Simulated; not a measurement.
# Energy of Ni3Si along an even scaling of the cell

System: Ni3Si (4 atoms in the cell).
Method: Kohn-Sham DFT of a periodic cell, PBEsol, all-electron LAPW, scalar-relativistic, spin-polarised.

The 7 runs differ only in the geometry, by an even scaling of the cell at fixed fractional positions. The structure derives from an entry of the Crystallography Open Database.

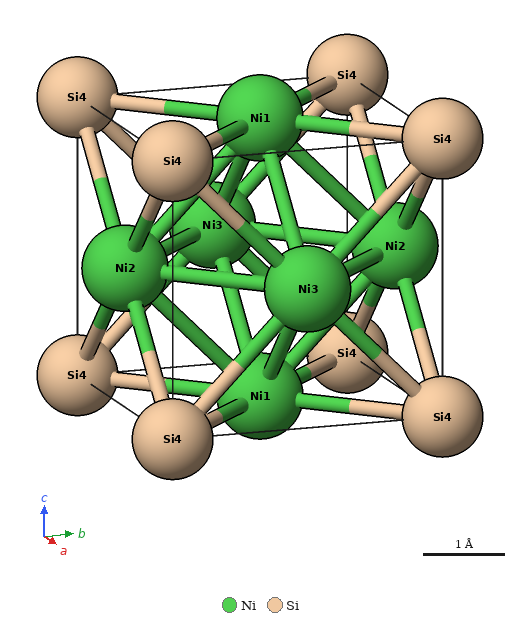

Figure 1. The structure of run 4 (ball-and-stick view of the cell of the calculation, seen slightly off an axis; atoms are numbered from 1 in the order of the input).

## Input of run 4
```yaml
crystal:
  lattice:
    - [3.542, 0.0, 0.0]
    - [0.0, 3.542, 0.0]
    - [0.0, 0.0, 3.542]
  atoms:
    - { symbol: Ni, position: [0.5, 0.5, 0.0], spin: 1.0 }
    - { symbol: Ni, position: [0.5, 0.0, 0.5], spin: 1.0 }
    - { symbol: Ni, position: [0.0, 0.5, 0.5], spin: 1.0 }
    - { symbol: Si, position: [0.0, 0.0, 0.0] }
kpoints:
  mp_grid: { grid: [8, 8, 8] }
scf:
  occupations: { method: fermi_dirac, width: 0.05 }
hamiltonian:
  xc: pbesol
  pseudopotentials: { kind: all_electron, lapw: { basis_error: 0.002 } }
magnetization:
  spin_polarized: true
output:
  forces: true
  stress: true
  eigenvalues: true
```

Command:
```bash
dft run input.yaml --threads 4 --pin off --max-ram 12288MiB --backend cpu --events-out ev --progress --plain --runs-dir out
```

Run 2 differs from it as follows:
```diff
-    - [3.542, 0.0, 0.0]
-    - [0.0, 3.542, 0.0]
-    - [0.0, 0.0, 3.542]
+    - [3.4941292669, 0.0, 0.0]
+    - [0.0, 3.4941292669, 0.0]
+    - [0.0, 0.0, 3.4941292669]
```

## Results, with one run withheld

```csv
run,volume per atom (Å³),"free energy per atom, from the lowest run given (meV)",pressure (GPa)
1,10.443,0.00,−1.77
2,10.665,?,?
3,10.887,17.56,−10.52
4,11.109,34.71,−14.14
5,11.331,56.60,−17.34
6,11.554,82.65,−20.16
7,11.776,112.37,−22.64
```

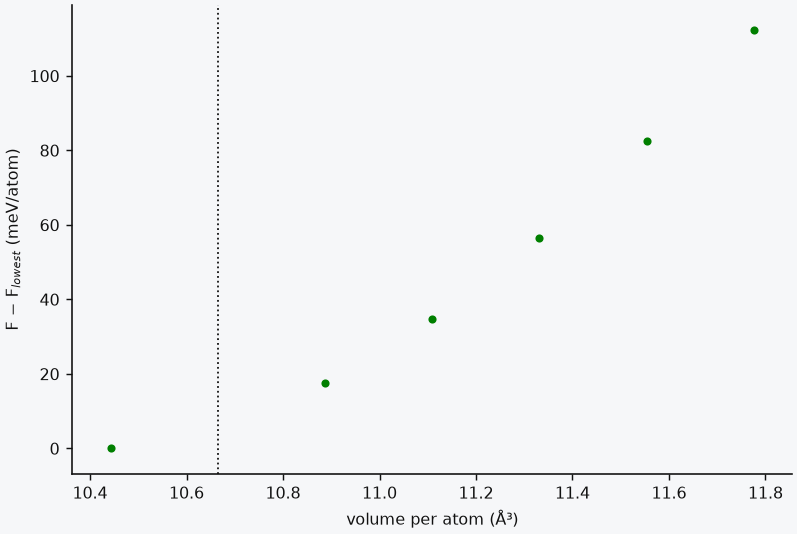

Figure 2. Free energy per atom of the runs given; the dotted line marks run 2.

Fit the runs given and predict run 2.

A cubic polynomial in V^(−2/3) (the Birch–Murnaghan form), fitted to the 6 runs given, misses them by at most 0.04 meV per atom. With x = V^(−2/3) − 0.20014 Å⁻², it reads F = 40.142 − 7856.7 x + 3.721e+05 x² + 7.9075e+05 x³ (meV per atom). At run 2 it gives 5.76 meV per atom, and the run itself gives 5.75. The slope of the fit gives a pressure −dF/dV of −6.43 GPa there, and the run prints −6.41 GPa. The fit has no minimum inside this range.

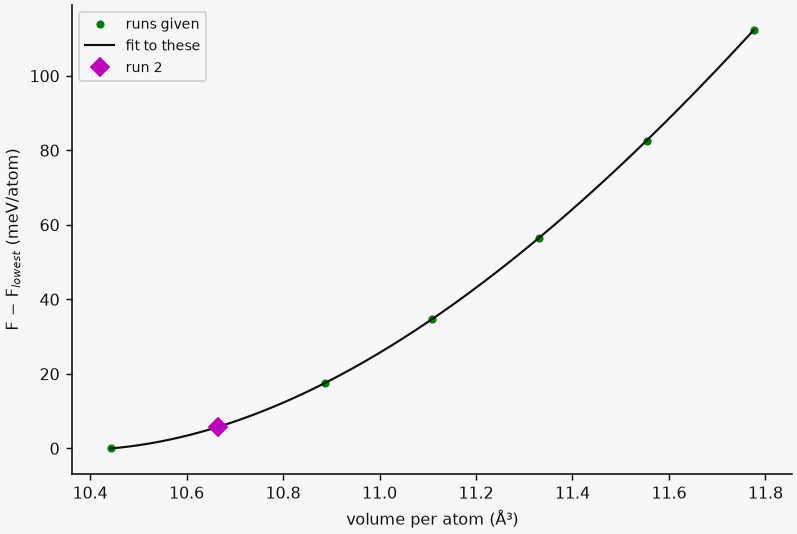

Figure 3. The fit and the withheld run.

## Output, shortened to warnings, some set-up lines, iterations and results (run 2)
```
WARN: the starting moments were not kept: the SCF closed with an absolute magnetisation of 5.5e-6 μB, where they sum to 3 μB in size (3 sites). That is at most 0.1 of that sum. Measured as dr2_m measures the in/out step, that magnetisation stands 1.4e-12 eV from none, at or under the dr2_threshold of 1.0e-7 eV: it is no larger than a step whose dr2_m would equal this threshold. The system may …
Basis set: ecut = 292.01662321605875 eV, 461 PW (Γ), exchange–correlation at level 2
Symmetry: 48 space group operations
k-points: 35 of 512
Initial density: superposition of atomic densities (chi_scale 0.1, normalization cell)
[...]
SCF iter   1: F=—  HF=-131925.032678 eV  |F-HF|=—  |Δ(HF+E_count)|=         —  Δρ=4.99e-2 (↑3.63e-2 ↓4.99e-2)  dr2=8.31e-1  dr2_m=6.51e-1  M=0.218 μB ∫|m|=0.428 μB  β_m=0.30  …
SCF iter   2: F=—  HF=-131924.746010 eV  |F-HF|=—  |Δ(HF+E_count)|=   2.87e-1  Δρ=3.45e-2 (↑2.64e-2 ↓3.45e-2)  dr2=3.73e-1  dr2_m=3.28e-1  M=0.199 μB ∫|m|=0.375 μB  β_m=0.64  …
SCF iter   3: F=—  HF=-131925.061972 eV  |F-HF|=—  |Δ(HF+E_count)|=   3.16e-1  Δρ=1.33e-2 (↑8.72e-3 ↓1.33e-2)  dr2=3.35e-1  dr2_m=4.30e-3  M=0.056 μB ∫|m|=0.133 μB  β_m=0.47  …
SCF iter   4: F=—  HF=-131924.431963 eV  |F-HF|=—  |Δ(HF+E_count)|=   6.30e-1  Δρ=1.96e-3 (↑1.80e-3 ↓1.96e-3)  dr2=7.95e-3  dr2_m=1.40e-4  M=0.063 μB ∫|m|=0.125 μB  β_m=0.74  …
SCF iter   5: F=—  HF=-131924.435721 eV  |F-HF|=—  |Δ(HF+E_count)|=         —  Δρ=1.12e-3 (↑9.29e-4 ↓1.12e-3)  dr2=3.36e-3  dr2_m=3.50e-5  M=0.030 μB ∫|m|=0.060 μB  β_m=0.87  …
SCF iter   6: F=—  HF=-131924.435368 eV  |F-HF|=—  |Δ(HF+E_count)|=   3.53e-4  Δρ=4.95e-4 (↑3.54e-4 ↓4.95e-4)  dr2=7.01e-4  dr2_m=5.74e-6  M=0.009 μB ∫|m|=0.018 μB  β_m=0.89  …
SCF iter   7: F=—  HF=-131924.435201 eV  |F-HF|=—  |Δ(HF+E_count)|=   1.67e-4  Δρ=7.11e-5 (↑7.11e-5 ↓6.91e-5)  dr2=1.84e-5  dr2_m=1.38e-8  M=0.000 μB ∫|m|=0.000 μB  β_m=0.83  …
SCF iter   8: F=—  HF=-131924.435192 eV  |F-HF|=—  |Δ(HF+E_count)|=   8.77e-6  Δρ=2.22e-5 (↑2.22e-5 ↓2.19e-5)  dr2=7.03e-7  dr2_m=1.97e-8  M=-0.001 μB ∫|m|=0.001 μB  β_m=0.92 …
SCF iter   9: F=—  HF=-131924.435192 eV  |F-HF|=—  |Δ(HF+E_count)|=   3.73e-9  Δρ=5.75e-6 (↑5.29e-6 ↓5.75e-6)  dr2=2.01e-8  dr2_m=7.01e-9  M=-0.000 μB ∫|m|=0.000 μB  β_m=0.96 …
SCF iter  10: F=—  HF=-131924.435192 eV  |F-HF|=—  |Δ(HF+E_count)|=  5.82e-10  Δρ=1.70e-6 (↑1.30e-6 ↓1.70e-6)  dr2=6.49e-10  dr2_m=6.70e-10  M=-0.000 μB ∫|m|=0.000 μB  …
SCF iter  11: F=—  HF=-131924.435192 eV  |F-HF|=—  |Δ(HF+E_count)|=  9.60e-10  Δρ=4.98e-7 (↑4.72e-7 ↓4.98e-7)  dr2=2.71e-10  dr2_m=3.80e-12  M=0.000 μB ∫|m|=0.000 μB  …
SCF iter  12: F=-131924.435192 eV  HF=-131924.435192 eV  |F-HF|=8.73e-11  |Δ(HF+E_count)|=  1.16e-10  Δρ=1.06e-7 (↑1.03e-7 ↓1.06e-7)  dr2=1.26e-11  dr2_m=2.08e-13  M=-0.000 …
SCF 1 converged in 12 iterations: F = -131924.435192 eV  dr2 = 1.26e-11
WARN: the starting moments were not kept: the SCF closed with an absolute magnetisation of 5.5e-6 μB, where they sum to 3 μB in size (3 sites). That is at most 0.1 of that sum. Measured as dr2_m measures the in/out step, that magnetisation stands 1.4e-12 eV from none, at or under the dr2_threshold …
SCF converged after 12 iterations
Magnetization: -0.0000 μB (33.0000 up, 33.0000 down)
Absolute magnetization: 0.0000 μB (∫|ρ↑−ρ↓|)
Spin contamination: 0.0000 ħ² per cell (⟨S²⟩ above its minimum at these occupations)
Per-site moments (μB) at R_I (Å): [(-1.2838883698407244e-6, 1.2353612310753643), (-1.2838883698407244e-6, 1.2353612310753643), (-1.2838883698407244e-6, 1.2353612310753643), (2.9811759727493836e-7, 1.2353612310753643)]
Free energy (F): -131924.435192 eV
Harris-Foulkes:  -131924.435192 eV  (|F-HF|=8.73e-11)
Internal energy: -131924.417178 eV  (E = F + TS)
E sigma→0 (E₀):  -131924.426185 eV
Entropy (-TS):   -0.018014 eV (-4.503 meV/atom)
Fermi energy:    18.257227 eV
--- Per-component energies (eV) ---
  E_band       = -1462.729600
  E_kinetic    = 133911.848985
  E_xc         = -5642.908894
  E_electrostatic = -260193.357269  (all electrons and nuclei)
  E_smearing   = -0.018014  (= −TS)
  E_closure    = 0.000000  (closes the sum)
[...]
```

Warnings of the run: starting moments were lost or changed.

Time and hardware: 7 timed runs behind this (PBEsol single point; inputs of 4 atoms) took 17 to 18 s of wall time each (median 18 s), on 4 threads of Arm Neoverse V1. The hosts were shared, and the program was a development build.
